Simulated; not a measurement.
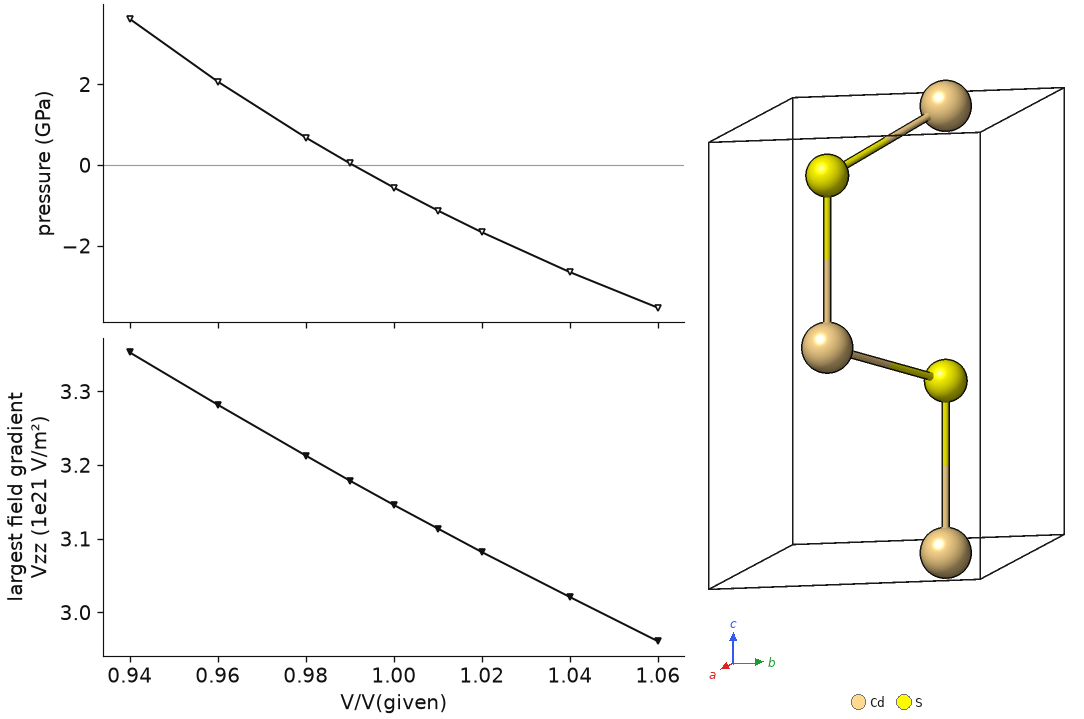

The plot gives the computed pressure and largest field gradient Vzz against V/V(given) for CdS, space group P6_3mc (No. 186). The conventional cell is drawn beside the plot.

Cell as given: a = 4.135 Å, b = 4.135 Å, c = 6.749 Å, α = 90.00°, β = 90.00°, γ = 120.00°; 4 atoms.

Method: periodic Kohn-Sham DFT of a crystal at fixed atoms, scaled to the stated factor times the given cell; pressure positive in compression. Level: PBEsol.

- method: frozen-core PAW
- relativity: scalar
- k mesh: 7×7×4
- occupations: Fermi–Dirac
- smearing width: 0.01 eV
- wave cutoff: 420 eV
- PAW set: soft_2

V(given) is 24.98 Å³/atom.

Question: How does the pressure vary with V/V(given)?

Answer: It falls from 3.622 GPa at V/V(given) 0.94 to −3.534 GPa at 1.06, and changes sign near 0.99.

Question: Read off the course of the largest field gradient Vzz.

Answer: It falls from 3.353 1e21 V/m² at V/V(given) 0.94 to 2.961 1e21 V/m² at 1.06.

Limits of the calculation: PAW files made with PBE; field gradient without spin-orbit coupling on heavy atoms; the atomic fractions, and in a volume scan the shape, are frozen while scaling, which makes layered, chain and framework solids too stiff.

Timing: 9 timed runs behind this (inputs of 4 atoms) took 3.6 to 33 s of wall time each (median 4.3 s), on one thread of Intel Xeon 6975P-C (Granite Rapids). Launch command: `dft run input.yaml --threads 1 --pin off --max-ram 6144MiB --backend cpu --events-out ev --progress --plain --runs-dir out`. The hosts were shared, and the program was a development build.
